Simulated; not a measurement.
## SrCd: 5 runs along one coordinate

System: SrCd (2 atoms in the cell).
Method: DFT LDA, scalar-relativistic, plane waves, PAW, no spin polarisation.

The 5 runs differ only in the geometry, by a strain of the cell at fixed fractional positions. Against run 3, the strain is εxx = −0.93 η and εyy = η. The structure derives from an entry of the Crystallography Open Database.

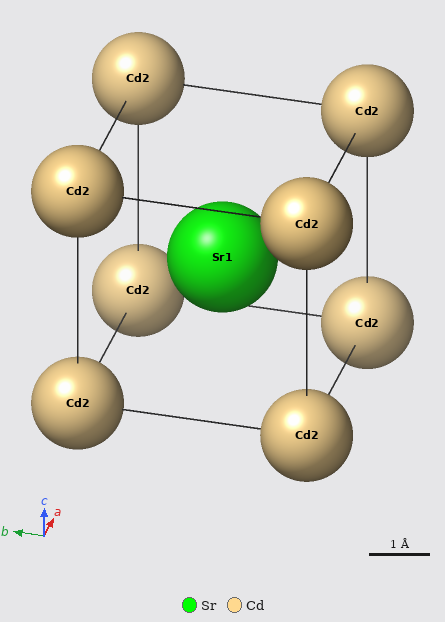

Figure 1. The structure of run 3 (spheres-only view of the cell of the calculation, set on other vectors, seen at an oblique angle; atoms are numbered from 1 in the order of the input).

### Input of run 3
```yaml
crystal:
  lattice:
    - [4.1531125, 0.0, 0.0]
    - [0.0, 3.8528875, 0.0]
    - [0.0, 0.0, 4.003]
  atoms:
    - { symbol: Sr, position: [0.5, 0.5, 0.5] }
    - { symbol: Cd, position: [0.0, 0.0, 0.0] }
basis:
  ecutwfc: 420
kpoints:
  mp_grid: { grid: [12, 12, 12] }
hamiltonian:
  xc: lda
scf:
  occupations: { method: gaussian, width: 0.15 }
output:
  forces: true
  stress: true
  eigenvalues: true
```

Run 4 differs from it as follows:
```diff
-    - [4.1531125, 0.0, 0.0]
-    - [0.0, 3.8528875, 0.0]
+    - [3.702775, 0.0, 0.0]
+    - [0.0, 4.303225, 0.0]
```

### Results, with one run withheld

```tsv
run	strain parameter η (%)	free energy per atom, from the lowest run given (meV)	pressure (GPa)
1	−9.7351	68.03	−1.76
2	−7.7922	48.47	−1.84
3	0.0000	0.00	−2.07
4	11.6883	?	?
5	19.4805	91.11	−1.64
```

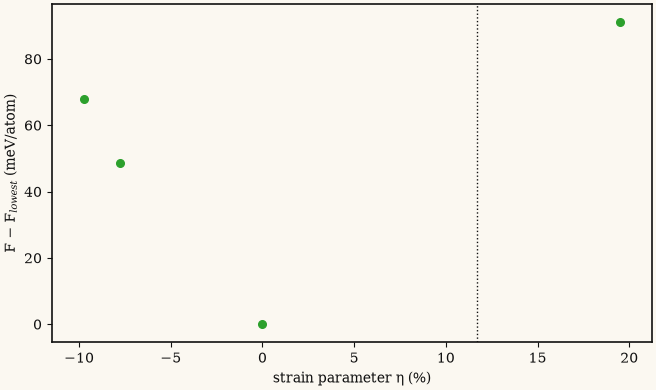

Figure 2. Free energy per atom of the runs given; the dotted line marks run 4.

What should run 4 give?

A quadratic polynomial in the coordinate, fitted to the 4 runs given, misses them by at most 0.04 meV per atom. With x = η − 0.4883, it reads F = −1.4092 − 2.7126 x + 0.39932 x² (meV per atom). At run 4 it gives 18.30 meV per atom, and the run itself gives 16.92. The fit has its minimum at η = 3.8848 %.

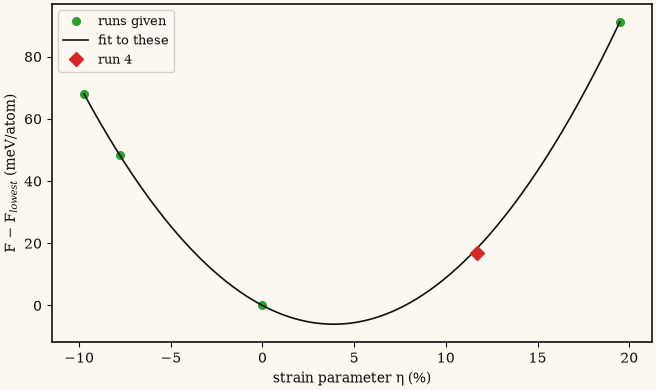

Figure 3. The fit and the withheld run.

### Output, shortened to warnings, some set-up lines, iterations and results (run 4)
```
Basis set: ecut = 420 eV, 1255 PW (Γ)
Symmetry: 8 space group operations
k-points: 343 of 1728
Initial density: superposition of atomic densities (neutral atoms: chi_scale 0, normalization atom), corrected by the library's trained network
[...]
SCF iter   1: F=—  HF=-11562.822850 eV  |F-HF|=—  |Δ(HF+E_count)|=         —  Δρ=6.07e-3  dr2=1.76e-2  ethr=1.77e-3  ⟨swp⟩=6.1  Hψ=34348  notcnv=0
SCF iter   2: F=—  HF=-11562.820172 eV  |F-HF|=—  |Δ(HF+E_count)|=   2.68e-3  Δρ=2.58e-3  dr2=4.25e-3  ethr=5.85e-5  ⟨swp⟩=2.0  Hψ=11325  notcnv=0
SCF iter   3: F=—  HF=-11562.819218 eV  |F-HF|=—  |Δ(HF+E_count)|=   9.53e-4  Δρ=9.01e-4  dr2=1.01e-3  ethr=1.42e-5  ⟨swp⟩=1.3  Hψ=6625  notcnv=0
SCF iter   4: F=—  HF=-11562.818956 eV  |F-HF|=—  |Δ(HF+E_count)|=   2.63e-4  Δρ=2.41e-4  dr2=5.04e-5  ethr=3.37e-6  ⟨swp⟩=2.0  Hψ=7312  notcnv=0
SCF iter   5: F=—  HF=-11562.818940 eV  |F-HF|=—  |Δ(HF+E_count)|=   1.60e-5  Δρ=5.22e-5  dr2=1.18e-6  ethr=1.68e-7  ⟨swp⟩=2.1  Hψ=9180  notcnv=0
SCF iter   6: F=-11562.818940 eV  HF=-11562.818940 eV  |F-HF|=1.33e-8  |Δ(HF+E_count)|=   2.33e-7  Δρ=1.02e-5  dr2=5.49e-8  ethr=3.33e-10  ⟨swp⟩=5.8  Hψ=36768  notcnv=0
SCF 1 converged in 6 iterations: F = -11562.818940 eV  dr2 = 5.49e-8
SCF converged after 6 iterations
Free energy (F): -11562.818940 eV
Harris-Foulkes:  -11562.818940 eV  (|F-HF|=1.33e-8)
Internal energy: -11562.803018 eV  (E = F + TS)
E sigma→0 (E₀):  -11562.810979 eV
Entropy (-TS):   -0.015922 eV (-7.961 meV/atom)
Fermi energy:    8.967044 eV
--- Per-component energies (eV) ---
  E_band       = -588.317071
  E_kinetic    = 749.641841
  E_local      = -4459.091619  (includes V_loc(G=0)·N_el)
  E_nonlocal   = 245.009217
  E_hartree    = 1920.464417
  E_xc         = -346.541685
  E_vxc        = -382.463551  (∫ρ·V_xc dr)
  E_paw        = -6542.800335  (= ΣΔE_a)
  E_vpaw       = -582.330471  (= ΣTr[D̂ρ^β])
  E_aug_tail   = 0.000009  (compensation charges beyond the density's cutoff)
  E_ewald      = -3130.545568
  E_core_change = 1.060704  (= ΣΔE_core)
  E_smearing   = -0.015922  (= −TS)
  E_closure    = 0.000000  (closes the sum)
  Σ components = -11562.818940   (vs F -11562.818940, Δ=0.00e0)
--- Forces (eV/Å), atoms counted from 1 ---
  atom   1  Sr     0.00000000     0.00000000     0.00000000
  atom   2  Cd     0.00000000     0.00000000     0.00000000
  max |Σ_I F_I| component: 7.89e-31 eV/Å
--- Stress (GPa, compression-positive) ---
        0.009023       0.000000       0.000000
        0.000000      -3.565479       0.000000
        0.000000       0.000000      -2.364543
  P = ⅓ Tr σ = -1.9737 GPa (-19.737 kbar)
```

Cost: 5 timed runs behind this (LDA single point; inputs of 2 atoms) took 29 to 32 s of wall time each (median 31 s), on one thread (processor not recorded). The program was a development build.
